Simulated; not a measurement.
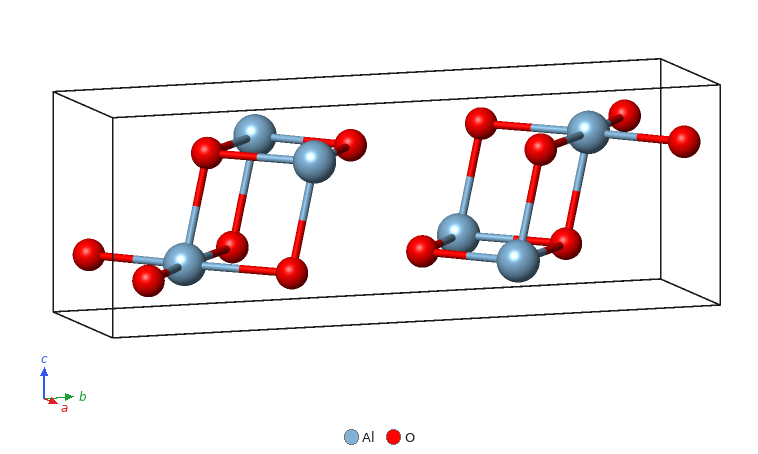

The figure gives a ball-and-stick picture of the atoms, viewed slightly off an axis. Atoms at the boundary of the conventional unit cell (the box) are drawn once for each face, edge or corner they touch. Cell: a = 2.93 Å, b = 10.51 Å, c = 3.64 Å, α = 90.00°, β = 90.00°, γ = 90.00°.

Source of the structure: a structure listed in the Materials Project. The cell was then strained or its atoms displaced on purpose. A calculation with the program used it as input.

**What does the picture show?**

Chemical formula AlO₂. The atoms follow space group Cmcm (No. 63); the Bravais lattice is base-centred orthorhombic. There are 12 atoms in the cell: 4 Al, 8 O. Al is coordinated by six O at about 1.9 to 2.0 Å. O takes two kinds of site: 4c with four Al at about 1.9 to 2.0 Å; 4c with two Al in a bent arrangement at about 1.9 Å. The contacts within bonding distance build AlO2 layers parallel to (010).

Method used: DFT PBE+D3(BJ), scalar-relativistic, plane waves, PAW. It ran with a cutoff energy of 420 eV, k-points about 0.14 Å⁻¹ apart, Gaussian smearing of 0.15 eV, collinear spins.

**Which atoms carry magnetic moments in this run, and how do they order?**

The state reached is ferromagnetic. Sizes: O 0.7 μB; net moment 1.8 μB in the run's cell of 6 atoms.

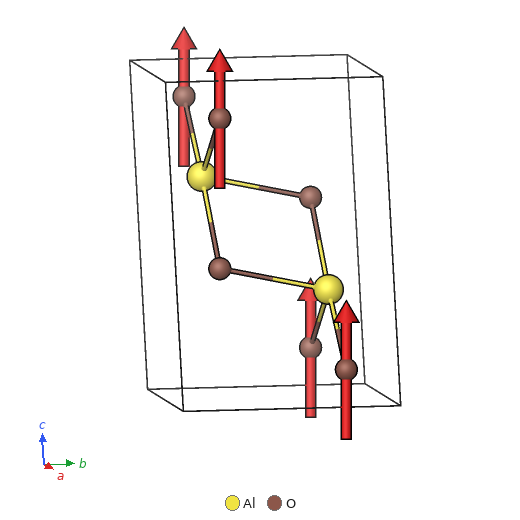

Site moments above 0.25 μB as arrows, small induced ones on non-metal atoms left out (red along the largest or up, blue against, purple across). The run's cell of 6 atoms is drawn in a reduced setting, so axes and origin can differ from the first picture.

**Does it come out as a metal, or with a gap?**

No gap: in this calculation bands cross the Fermi level.

**Do the forces and the stress vanish for this geometry?**

No. The largest force is 0.29 eV/Å, on O. The pressure is 3.7 GPa, so the cell would expand. The stress isn't hydrostatic: its largest component is 5.1 GPa in size.

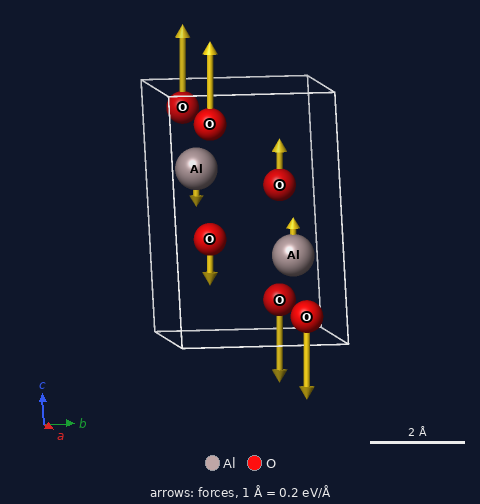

The forces as arrows. The run's cell of 6 atoms is drawn in a reduced setting, so axes and origin can differ from the first picture.

Run time: the PBE+D3(BJ) single point behind this (6 atoms in its input) took 2.2 min on one thread of Arm Neoverse V1, with a peak memory of 1.1 GiB. Launch command: `dft run input.yaml --threads 1 --pin off --max-ram 2560MiB --backend cpu --events-out ev --progress --plain --runs-dir out`. The host was shared with other jobs. The program was a development build.
